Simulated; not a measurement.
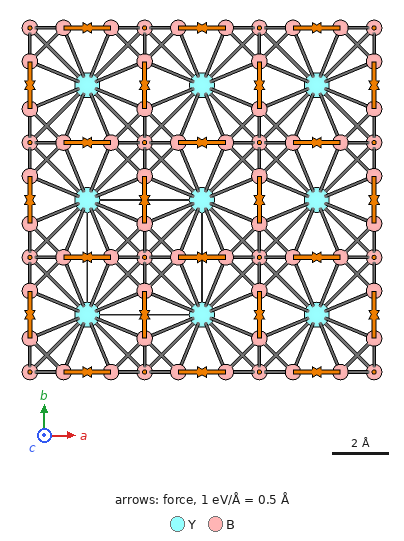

Starting geometry of solid YB6 (built on the database_221 type) (coarse preliminary run) with the computed forces as orange arrows. A ball-and-stick model of the cell of the calculation, repeated 2 × 2 × 1 with one cell outlined, seen along the c axis.

Case: structure reported for this formula (Pm-3m, No. 221).

Method: DFT PBE, scalar-relativistic, plane waves, PAW.

The input:
```yaml
crystal:
  lattice:
    - [4.113, 0.0, 0.0]
    - [0.0, 4.113, 0.0]
    - [0.0, 0.0, 4.113]
  atoms:
    - { symbol: "Y", position: [0.0, 0.0, 0.0] }
    - { symbol: B, position: [0.207, 0.5, 0.5] }
    - { symbol: B, position: [0.5, 0.207, 0.5] }
    - { symbol: B, position: [0.793, 0.5, 0.5] }
    - { symbol: B, position: [0.5, 0.793, 0.5] }
    - { symbol: B, position: [0.5, 0.5, 0.207] }
    - { symbol: B, position: [0.5, 0.5, 0.793] }
basis:
  ecutwfc: 420
kpoints:
  mp_grid: { grid: [4, 4, 4] }
hamiltonian:
  xc: pbe
scf:
  occupations: { method: gaussian, width: 0.1 }
  lower_state_search: "off"
output:
  forces: true
  stress: true
  eigenvalues: true
relax:
  adjacent_minimum: "off"
  f_tol: 0.04
  max_steps: 70
  cell: { stress_tol: 0.4 }
```

Run as
```bash
dft run input.yaml --threads 1 --pin off --max-ram 2560MiB --backend cpu --events-out ev --progress --plain --runs-dir out
```

### What follows when this structure is relaxed?

It isn't relaxed: the largest force vector, on B atoms, is 2.11 eV/Å. The atoms end up moving mostly along the starting forces (cosine between the two patterns 1.00). Over 3 accepted moves (4 points after the start) the energy falls by 28.4 meV per atom. Largest force component: 2.1 eV/Å at the start, 0.0055 eV/Å at the end. Pressure: 1.02 GPa at the start and −0.08 GPa at the end. The SCF was repeated once at an unchanged geometry on a basis and grid sized afresh for the cell, which shifted the energy by 0.1 meV per atom at most. The largest moves relative to the cell, 0.031 Å, are those of B2, B3, B4, B5, B6 and B7. B2 goes along −a. Y stays in place. The drawn cell changes as follows: a = b = c 4.113 → 4.101 Å (−0.3 %); the volume changes by −0.8 %. Near-neighbour distances that change, for instance: B2–B4 1.703 → 1.635 Å, B2–B3 1.704 → 1.744 Å, Y1–B2 3.030 → 3.013 Å. The space group stays Pm-3m (No. 221).

Limits of the set-up: the k-point mesh may be coarse for a cell with partly filled bands.

Timing: the PBE cell relaxation behind this (7 atoms in its input) needed 6.3 s on one thread of Arm Neoverse V1, with a peak memory of 0.31 GiB. The host was shared, so the time is rough. The program was a development build.
